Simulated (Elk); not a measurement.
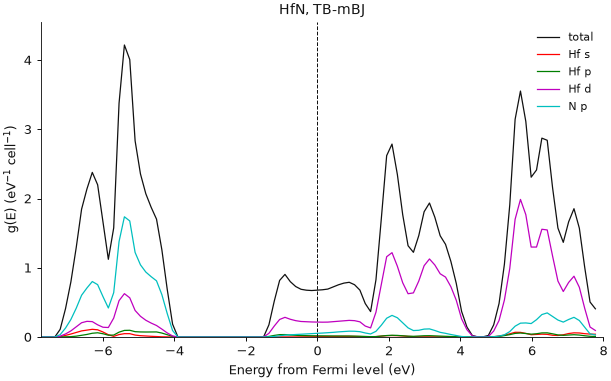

Density of states. Energies are counted from the Fermi level. The partial curves are projected inside the muffin-tin spheres; the rest of the total lies in parts that aren't drawn and between the spheres.

Structure: zincblende HfN, space group F-43m, 2 atoms in the primitive cell; cubic a = 4.910 Å.

Computed with Elk: TB-mBJ, all-electron APW+lo, no spin polarisation, no spin-orbit coupling, 9×9×9 k mesh, Fermi-Dirac smearing of 0.05 eV.

Q: Metal or insulator, and how many states lie at the Fermi level?

A: It is a metal. The density of states at the Fermi level is about 0.68 per eV and cell (mean within 0.25 eV), or 0.34 per atom.

This is a model potential without an energy functional, so only levels have meaning. Spin-orbit coupling is left out, which matters for Hf. The k mesh is thin for a metal, so its Fermi level is uncertain. The usual form of HfN is rocksalt.

Timing: the Elk run behind this (2 atoms in its input) took 4.8 min of wall time on 2 threads of Arm Neoverse V1. Command: `OMP_NUM_THREADS=2 elk`. The host was shared with other jobs.
